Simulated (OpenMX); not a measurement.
## A series of single points on TaRu

System: TaRu (2 atoms in the cell).
Method: Kohn-Sham DFT of a periodic cell, PBE, OpenMX 2013 PBE set, no spin polarisation (OpenMX 3.8.5).

The 7 runs differ only in the geometry, by an even scaling of the cell at fixed fractional positions. The structure derives from an entry of the Crystallography Open Database.

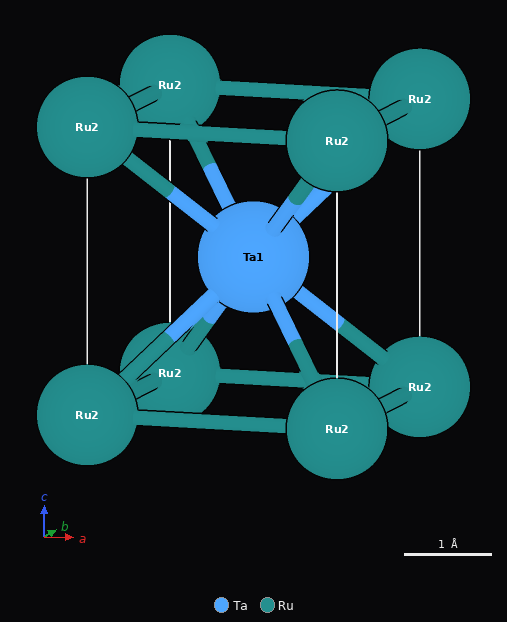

Figure 1. The structure of run 4 (ball-and-stick view of the cell of the calculation, seen slightly off an axis; atoms are numbered from 1 in the order of the input).

## Input of run 4
```
System.CurrrentDirectory             ./
System.Name                          TaRu
DATA.PATH                            ./DFT_DATA13
level.of.stdout                      1
level.of.fileout                     0
Species.Number                       2
<Definition.of.Atomic.Species
  Ta  Ta7.0-s3p2d2f1         Ta_PBE13
  Ru  Ru7.0-s3p2d2           Ru_PBE13
Definition.of.Atomic.Species>

Atoms.Number                         2
Atoms.SpeciesAndCoordinates.Unit     FRAC
<Atoms.SpeciesAndCoordinates
    1  Ta    0.5000000000    0.5000000000    0.5000000000   6.500  6.500
    2  Ru    0.0000000000    0.0000000000    0.0000000000   7.000  7.000
Atoms.SpeciesAndCoordinates>

Atoms.UnitVectors.Unit               Ang
<Atoms.UnitVectors
     3.0530000000    0.0000000000    0.0000000000
     0.0000000000    3.0530000000    0.0000000000
     0.0000000000    0.0000000000    3.3890000000
Atoms.UnitVectors>

scf.XcType                           GGA-PBE
scf.SpinPolarization                 off
scf.ElectronicTemperature            580.226
scf.energycutoff                     400.0
scf.maxIter                          100
scf.EigenvalueSolver                 band
scf.Kgrid                            9 9 9
scf.Mixing.Type                      rmm-diisk
scf.Init.Mixing.Weight               0.05
scf.Min.Mixing.Weight                0.001
scf.Max.Mixing.Weight                0.3
scf.Mixing.History                   25
scf.Mixing.StartPulay                8
scf.criterion                        1.0e-8
scf.stress.tensor                    on
MD.Type                              nomd
```

Command:
```bash
openmx TaRu.dat -nt 1 > TaRu.std
```

Run 3 has the same physical settings and fractional positions; its lattice vectors (Å) are:
```
   3.032509    0.000000    0.000000
   0.000000    3.032509    0.000000
   0.000000    0.000000    3.366254
```

## Results, with one run withheld

| run | volume per atom (Å³) | free energy per atom, from the lowest run given (meV) |
| --- | --- | --- |
| 1 | 14.846 | 75.96 |
| 2 | 15.162 | 38.39 |
| 3 | 15.478 | ? |
| 4 | 15.794 | 1.52 |
| 5 | 16.110 | 0.00 |
| 6 | 16.426 | 8.27 |
| 7 | 16.742 | 24.98 |

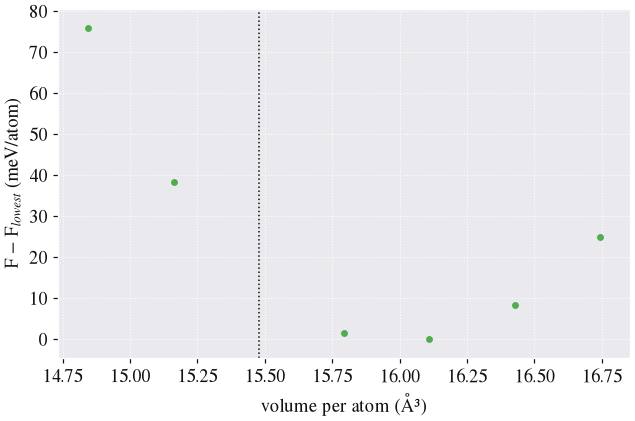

Figure 2. Free energy per atom of the runs given; the dotted line marks run 3.

What should run 3 give?

A cubic polynomial in V^(−2/3) (the Birch–Murnaghan form), fitted to the 6 runs given, misses them by at most 0.11 meV per atom. With x = V^(−2/3) − 0.15866 Å⁻², it reads F = 1.0191 + 2738.4 x + 1.174e+06 x² + 1.1868e+06 x³ (meV per atom). At run 3 it gives 13.97 meV per atom, and the run itself gives 14.07. The fit has its minimum at 16.000 Å³ per atom, where V d²F/dV² gives 258 GPa. Cell shape and fractional positions are held, so this is the stiffness under even scaling; the relaxed bulk modulus wasn't computed.

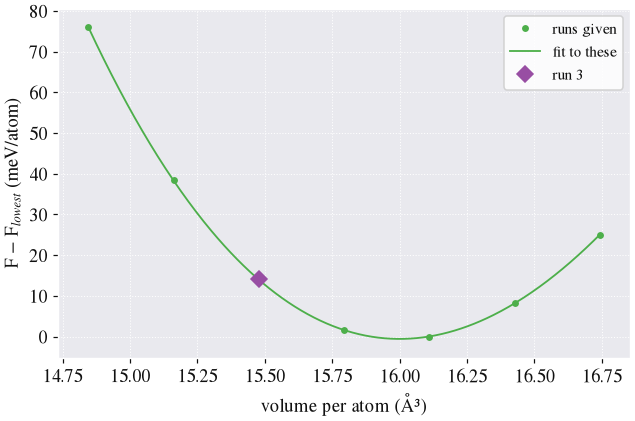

Figure 3. The fit and the withheld run.

## Some lines of the output (run 3)
```
[...]
  Cell_Volume =    208.904483282370 (Bohr^3)
        Total energy (Hartree) at MD = 1
   kloop=0
   kloop=1
   kloop=364
```

Notes: Spin–orbit coupling is left out, which matters for Ta. With a small basis of atomic orbitals these values can differ much from converged plane-wave results.

Timing: 7 timed runs behind this (PBE single point; inputs of 2 atoms) took 6.9 to 11 min of wall time each (median 8.8 min), on one thread of Intel Xeon at 2.5 GHz (Skylake/Cascade Lake). The hosts were shared with other jobs.
